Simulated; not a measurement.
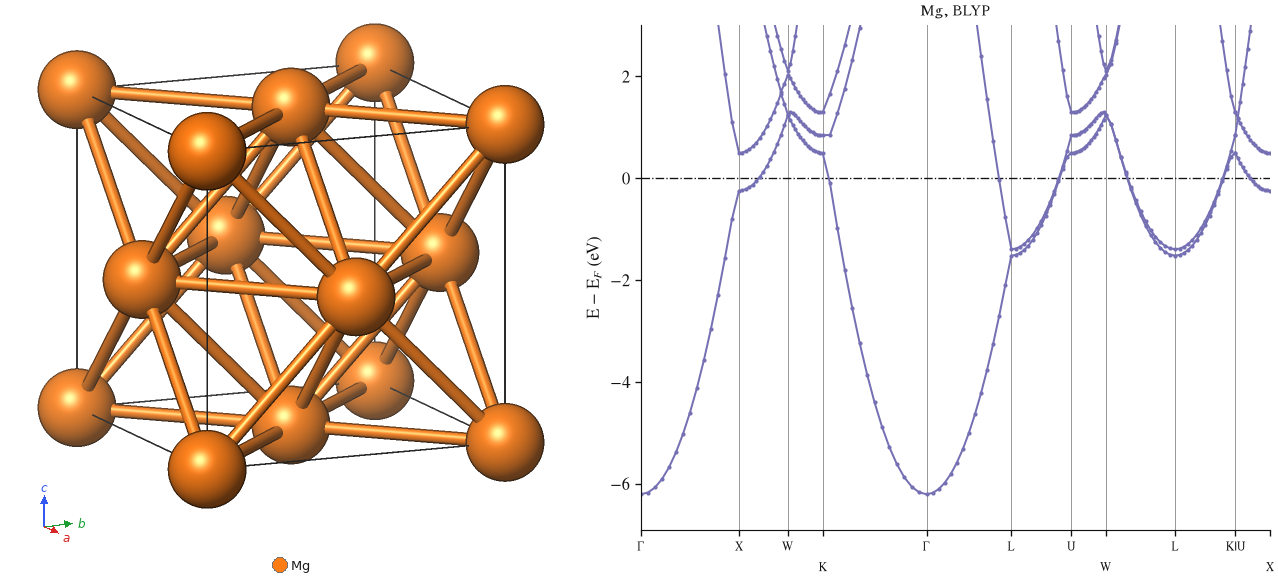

Band structure, beside the structure. Energies are counted from the Fermi level.

System: fcc Mg, space group Fm-3m (No. 225), 1 atom in the primitive cell, volume scaled by a factor 1.25.

```xyz
1
Lattice="0.0000 2.4176 2.4176 2.4176 0.0000 2.4176 2.4176 2.4176 0.0000" Properties=species:S:1:pos:R:3 pbc="T T T"
Mg    0.0000    0.0000    0.0000
```

Level of theory: BLYP, SSSP efficiency PAW, no spin polarisation, no spin-orbit coupling, 10×10×10 k mesh, 408 eV cutoff, Fermi-Dirac smearing of 0.01 eV.

Question: Does this material conduct, going by its bands?

Answer: A metal: 2 bands cross the Fermi level along this path.

Question: On which lines of the path do bands cross the Fermi level?

Answer: Bands cross the Fermi level on X–W, K–Γ, Γ–L, L–U, W–L, L–K and U–X, and not on Γ–X, W–K and U–W.

The PAW data sets were made with another functional. The cell is at −3 GPa in this functional. This isn't the form of Mg at room conditions, which is hcp.

Time and hardware: a run of the BLYP band structure behind this needed 0.83 s (wall time) on one thread of Intel Xeon 6975P-C (Granite Rapids). The host was shared, so the time is rough. The program was a development build.
